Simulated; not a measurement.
Input structure:

Space group Fm-3m (No. 225). a = 5.540 Å, b = 5.540 Å, c = 5.540 Å, α = 90.00°, β = 90.00°, γ = 90.00°
```
atom  site  symmetry       x       y       z
  Hg    4a      m-3m  0.0000  0.0000  0.0000
   F    8c      -43m  0.2500  0.7500  0.7500
```

Summarise the structure in words.

The structure is one of HgF$_{2}$. It belongs to space group Fm-3m (No. 225) and has a face-centred cubic lattice. The structure type is fluorite (CaF₂ type). Cell content 4 Hg, 8 F; Z = 4. Coordination numbers (contacts within bonding distance): Hg 8 and F 4.

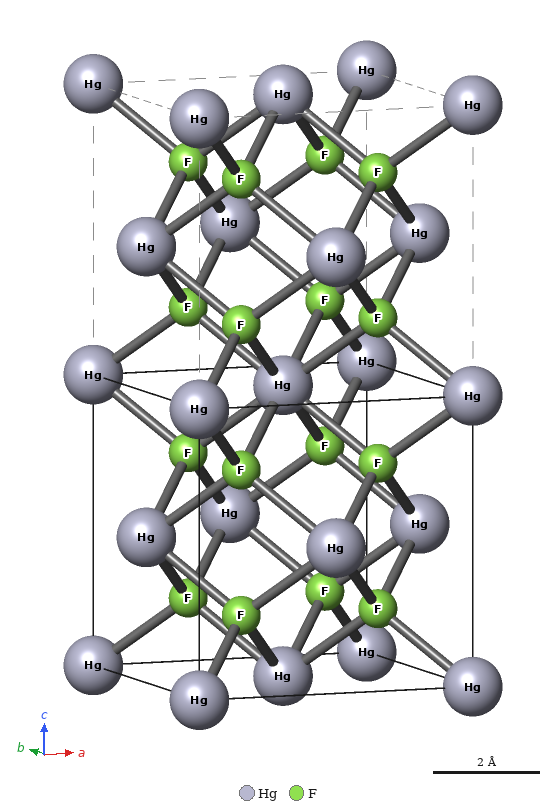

We look at a ball-and-stick model of the crystal slightly off an axis. One conventional unit cell is drawn solid; the view covers 1×1×2 cells.

Provenance: a structure as deposited in the Crystallography Open Database. Earlier steps of the study may have refined or changed the cell and positions. A calculation with the program used it as input.

At this level of theory the cell isn't at rest (compressed, at 5 GPa), so its distances can differ from those at equilibrium, the more so the softer the solid.

Time and hardware: the run behind this (3 atoms in its input) took 20 s (wall time) on one thread (processor not recorded). The program was a development build.
